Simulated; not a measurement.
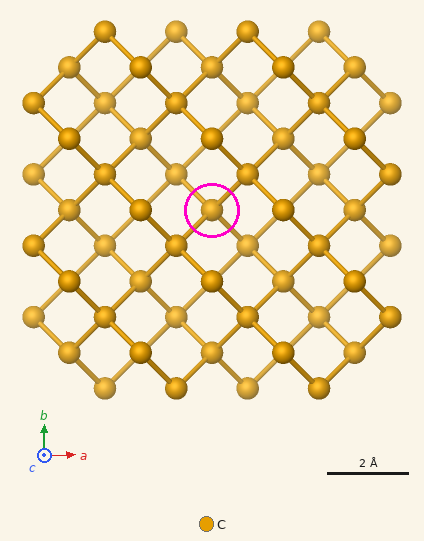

Perfect C. A ball-and-stick model of the atoms within 5.4 Å of one point, in a slice 5.0 Å thick across the line of sight, seen along the c axis.

Level of theory: DFT, PBE, plane-wave PAW, default files, scalar-relativistic. Set-up: plane-wave cutoff 420 eV; k-point mesh 3 × 3 × 3; occupations fermi dirac; smearing width 0.01 eV; collinear spin. The axes drawn are those of the host's conventional cell.

A carbon atom is replaced by indium at the ringed place, in charge state 0. The supercell has 54 sites, and the atoms are relaxed at the host's cell.

### How do the neighbours respond?

In the host the C atom has 4 C at 1.54 Å; the In atom ends with 4 C at 1.88 Å. Of the host's atoms, a carbon atom moves furthest from its site, by 0.34 Å. The cell's net moment is 0.41 μB.

The relaxed defect, seen from the same direction:

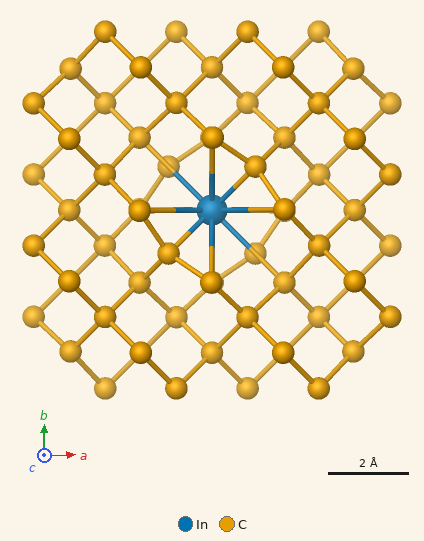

Limits of the set-up: the periodic images lie only 7.6 Å apart, so the values are limited by the cell's size.

The run behind this (54 atoms in its input) took 2.6 min on 4 threads of Arm Neoverse V1, with a peak memory of 1.8 GiB. The command was `dft run input.yaml --threads 4 --pin off --max-ram 8192MiB --backend cpu --events-out ev --progress --plain --runs-dir out`. The machine was shared, and the program was a development build.
